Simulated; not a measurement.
This input was run:

```
crystal:
  lattice:
    - [0.0, 3.2383941488, 3.2383941488]
    - [3.2383941488, 0.0, 3.2383941488]
    - [3.2383941488, 3.2383941488, 0.0]
  atoms:
    - { symbol: In, position: [0.25, 0.25, 0.25] }
    - { symbol: In, position: [0.75, 0.75, 0.75] }
    - { symbol: Pt, position: [0.0, 0.0, 0.0] }
basis:
  ecutwfc: 420
kpoints:
  mp_grid: { grid: [12, 12, 12] }
  band_path:
    path:
      - [[0.0, 0.0, 0.0], [0.5, 0.0, 0.5], [0.625, 0.25, 0.625]]
      - [[0.375, 0.375, 0.75], [0.0, 0.0, 0.0], [0.5, 0.5, 0.5], [0.5, 0.25, 0.75], [0.5, 0.0, 0.5]]
    npoints: 14
hamiltonian:
  xc: pbe
scf:
  occupations: { method: gaussian, width: 0.1 }
output:
  forces: true
  stress: true
  eigenvalues: true
  populations: true
  dos: { projected: true, de: 0.02, nscf_kmesh: { grid: [18, 18, 18] } }
  bader: true
```

What does the calculation give for the electronic structure? The path is Γ–X–U|K–Γ–L–W–X.

A metal: 3 bands cross the Fermi level along this path. Bands cross the Fermi level on Γ–X, K–Γ, Γ–L and L–W, and not on X–U and W–X. At Γ the nearest levels lie 2.73 eV below and 0.71 eV above the Fermi level.

Spin-orbit coupling is left out, which matters for Pt.

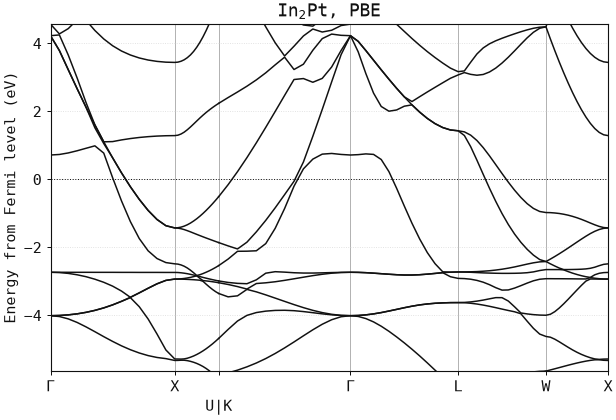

Band structure. Energies are counted from the Fermi level.

A run of the PBE single point behind this (3 atoms in its input) took 38 s (wall time) on one thread of Arm Neoverse V2. The command was `dft run input.yaml --threads 1 --pin off --max-ram 2560MiB --backend cpu --events-out ev --progress --plain --runs-dir out`. The host was shared, and the program was a development build.
